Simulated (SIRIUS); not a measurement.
# NaCl: 7 runs along one coordinate

System: NaCl (Fm-3m, 2 atoms in the cell).
Method: Kohn-Sham DFT of a periodic cell, PBEsol, dojo-sr-pbesol-0.4.1-standard, no spin polarisation (SIRIUS 7.10.0).

The 7 runs differ only in the geometry, by an even scaling of the cell at fixed fractional positions. The structure derives from a Materials Project entry.

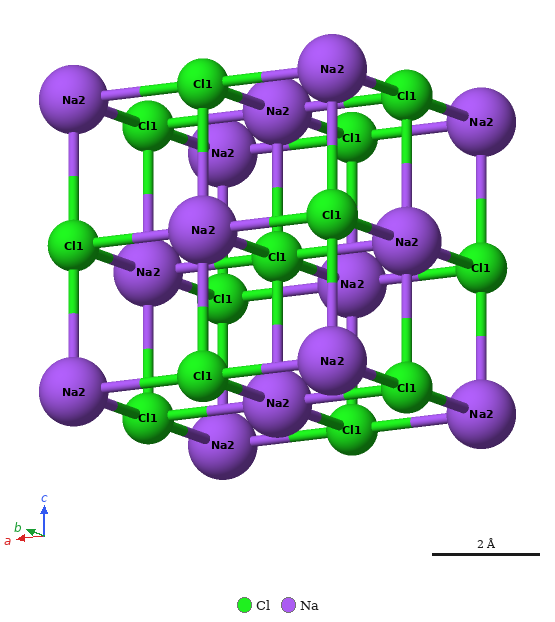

Figure 1. The structure of run 4 (ball-and-stick view of the cell 4 times as large as that of the calculation, set on its symmetry axes, seen at an oblique angle; atoms are numbered from 1 in the order of the input). An atom can appear more than once, as a periodic image.

### Input of run 4
```
{
  "control": {
    "processing_unit": "cpu",
    "verbosity": 2,
    "num_bands_to_print": 15,
    "print_forces": true,
    "print_stress": true
  },
  "parameters": {
    "electronic_structure_method": "pseudopotential",
    "xc_functionals": ["XC_GGA_X_PBE_SOL", "XC_GGA_C_PBE_SOL"],
    "gk_cutoff": 9.4,
    "pw_cutoff": 18.8,
    "ngridk": [8, 8, 8],
    "shiftk": [0, 0, 0],
    "smearing": "fermi_dirac",
    "smearing_width": 0.0018374661,
    "num_bands": 15,
    "num_mag_dims": 0,
    "num_dft_iter": 100,
    "energy_tol": 1e-08,
    "density_tol": 1e-06
  },
  "iterative_solver": {
    "type": "davidson",
    "min_tolerance": 1e-09,
    "tolerance_scale": [0.1, 0.25]
  },
  "mixer": {
    "type": "anderson",
    "beta": 0.7,
    "max_history": 8
  },
  "settings": {
    "tol_ne": 1e-10,
    "pseudo_grid_cutoff": 6.5
  },
  "unit_cell": {
    "lattice_vectors": [
      [0.0, 5.280014256344, 5.280014256344],
      [5.280014256344, 0.0, 5.280014256344],
      [5.280014256344, 5.280014256344, 0.0]
    ],
    "atom_coordinate_units": "lattice",
    "atom_types": ["Cl", "Na"],
    "atom_files": {
      "Na": "Na.json",
      "Cl": "Cl.json"
    },
    "atoms": {
      "Cl": [
        [0.5, 0.5, 0.5]
      ],
      "Na": [
        [0.0, 0.0, 0.0]
      ]
    }
  }
}
```

Command:
```bash
upf_to_json Na.upf
upf_to_json Cl.upf
OMP_NUM_THREADS=1 sirius.scf --input=sirius.json --output=out.json --task=0
```

Run 5 differs from it as follows:
```diff
-      [0.0, 5.280014256344, 5.280014256344],
-      [5.280014256344, 0.0, 5.280014256344],
-      [5.280014256344, 5.280014256344, 0.0]
+      [0.0, 5.314982257268, 5.314982257268],
+      [5.314982257268, 0.0, 5.314982257268],
+      [5.314982257268, 5.314982257268, 0.0]
```

### Results, with one run withheld

```tsv
run	volume per atom (Å³)	free energy per atom, from the lowest run given (meV)	pressure (GPa)	gap on the mesh (eV)
1	20.504	9.21	2.14	5.29
2	20.940	4.37	1.43	5.20
3	21.376	1.36	0.79	5.12
4	21.813	0.00	0.22	5.04
5	22.249	?	?	?
6	22.685	1.51	−0.74	4.90
7	23.121	4.09	−1.15	4.83
```

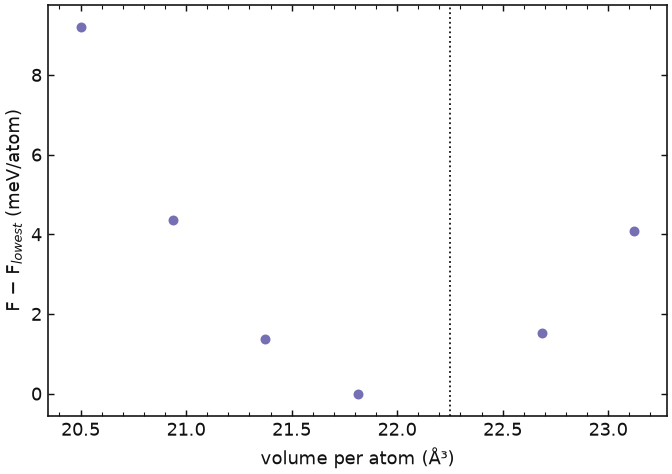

Figure 2. Free energy per atom of the runs given; the dotted line marks run 5.

Estimate the energy of run 5 from the others.

A cubic polynomial in V^(−2/3) (the Birch–Murnaghan form), fitted to the 6 runs given, misses them by under 0.01 meV per atom. With x = V^(−2/3) − 0.12851 Å⁻², it reads F = 0.18787 + 559.54 x + 2.4838e+05 x² + 6.7482e+05 x³ (meV per atom). At run 5 it gives 0.10 meV per atom, and the run itself gives 0.10. The slope of the fit gives a pressure −dF/dV of −0.29 GPa there, and the run prints −0.29 GPa. The fit has its minimum at 21.997 Å³ per atom, where V d²F/dV² gives 25.9 GPa: the bulk modulus at this level, since symmetry fixes the shape and the positions. The gap on the mesh goes, without turning, from 5.29 eV in run 1 to 4.83 eV in run 7; run 5 has 4.97 eV. These are gaps of this functional on this mesh, which can miss the band edges; they aren't the measured gap.

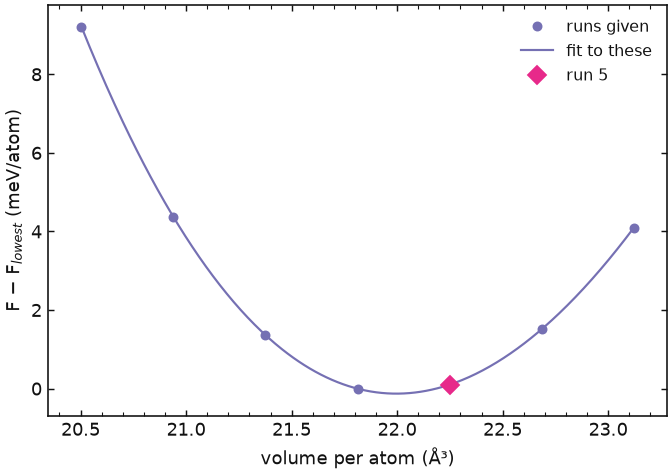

Figure 3. The fit and the withheld run.

### Some lines of the output (run 5)
```
[...]
[find] Total energy                   :     -62.12335373 (Ha),    -124.24670745 (Ry)
[find] Free energy (E-TS)             :     -62.12335373 (Ha),    -124.24670745 (Ry)
[find] band gap (eV)                  :       4.96496445
[find] Efermi                         :       0.10387790
[find] Total energy                   :     -62.12335373 (Ha),    -124.24670747 (Ry)
[find] Free energy (E-TS)             :     -62.12335373 (Ha),    -124.24670747 (Ry)
[find] band gap (eV)                  :       4.96538852
[find] Efermi                         :       0.10387924
[find] band gap (eV)                  :       4.96548226
[find] Efermi                         :       0.10388029
[find] band gap (eV)                  :       4.96548117
[find] Efermi                         :       0.10388045
[find] band gap (eV)                  :       4.96547745
[find] Efermi                         :       0.10388049
```

Cost: 7 timed runs behind this (PBEsol single point; inputs of 2 atoms) needed 37 to 39 s of wall time each (median 38 s), on one thread of Arm Neoverse V1. The hosts were shared, so the times are rough.
